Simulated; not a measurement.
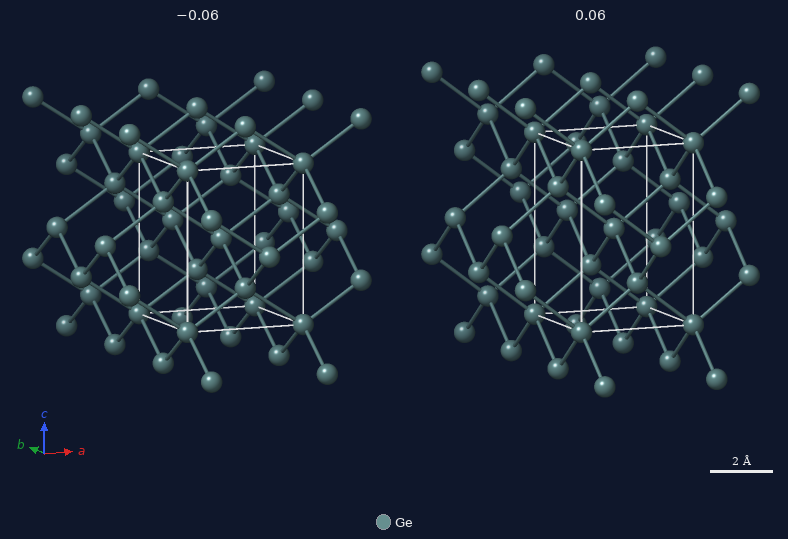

A crystal of Ge (set up in Fd-3m), under uniaxial strain along c (a, b relaxed, atoms fixed by symmetry), with energies (extrapolated to zero smearing) counted from the relaxed crystal, which is the row at zero; the cubic crystal is set up in a tetragonal cell with a = a(cubic)/√2 and c = a(cubic). The picture shows the first and the last member. The picture is a ball-and-stick view of the cell of the calculation, repeated 1 × 2 × 1 with one cell outlined, seen slightly off an axis.

Computed with an electronic-structure code: DFT PBEsol, scalar-relativistic, plane waves, PAW. (plane-wave cutoff 420 eV; k-point mesh 14 × 14 × 10; occupations gaussian; smearing width 0.1 eV; no spin polarisation; force threshold 0.008 eV/Å)

```csv
strain,energy (meV/atom),a (Å),c (Å)
−0.06,22.46,4.091,5.334
−0.04,?,?,?
−0.02,2.59,4.037,5.561
0.0,0.00,4.013,5.675
0.02,2.58,3.993,5.788
0.04,10.35,3.974,5.902
0.06,23.19,3.957,6.015
```

**Estimate the missing row from the others, and compare with the calculation.**

A parabola through three neighbouring rows (−0.06, −0.02, 0.0) gives, with Lagrange weights, (0.3333)(22.46) + (1.0000)(2.59) + (−0.3333)(0.00) = 10.08 meV/atom. The calculation gives 10.23 meV/atom (a = 4.063 Å, c = 5.448 Å). The estimate is 0.15 meV/atom too low. From the first member to the last: Ge–Ge 2.442 → 2.485 Å.

The whole series:

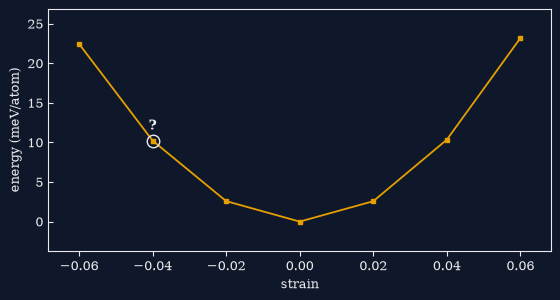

Whether another phase lies lower wasn't checked.

Wall time of the runs with 4 atoms in the input, where recorded: PBEsol single point, 33 s on one thread of Arm Neoverse V2; PBEsol cell relaxation (6 runs), 97 s to 2.7 min each on one thread of Intel Xeon Platinum 8259CL (Skylake/Cascade Lake). The times give a sense of scale, and aren't a controlled comparison. The hosts were shared with other jobs. The program was a development build.
